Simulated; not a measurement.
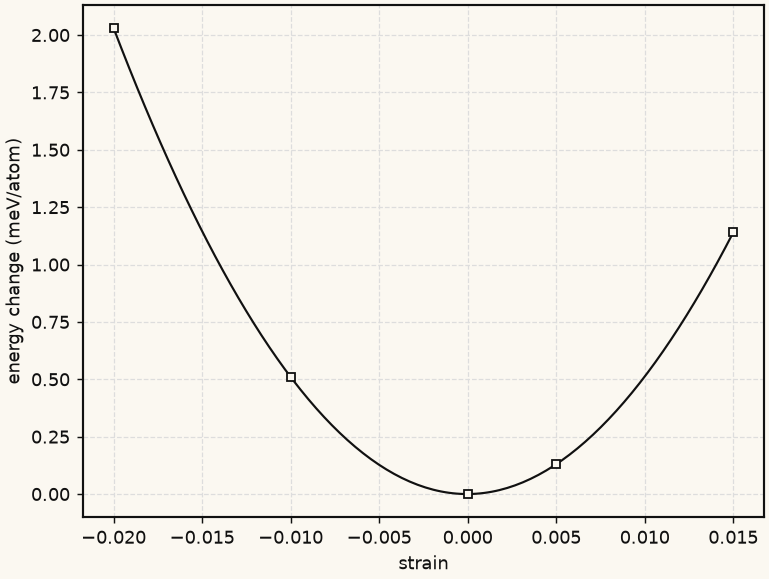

Plotted: energy change against strain.

How it was computed, with an electronic-structure code: homogeneous strain of a crystal along one Voigt pattern with engineering shear, fractional coordinates fixed, by plane-wave density functional theory with PAW datasets, free energies less that of the undisturbed cell, pressure positive in compression; scalar-relativistic. Level: PBEsol, no spin polarisation.

> For which of these solids was it computed?
A. WSe₂, P-6m2 (No. 187), 51.4 Å³/atom, strain pattern [1, 0, 0, 0, 0, 0]
B. TiAl₂, Cmmm (No. 65), 15.6 Å³/atom, strain pattern [0, 0, 0, 1, 0, 0]
C. TaN, P-6m2 (No. 187), 10.8 Å³/atom, strain pattern [0, 1, 0, 0, 0, 0]

B, TiAl₂: energy change from 0.00 meV/atom to 2.03 meV/atom. The others give: TaN, energy change from 0.00 meV/atom to 88.63 meV/atom; WSe₂, energy change from 0 meV/atom to 204 meV/atom.

For TaN, limits of the calculation: reference crystal is not relaxed.

Cost: 23 of the runs behind this (PBEsol single point; inputs of 2 to 6 atoms) needed 5.9 s to 2.3 min of wall time each (median 51 s), on 1 to 2 threads of various Arm Neoverse and Intel Xeon processors. The hosts were shared, so the times are rough. The program was a development build.
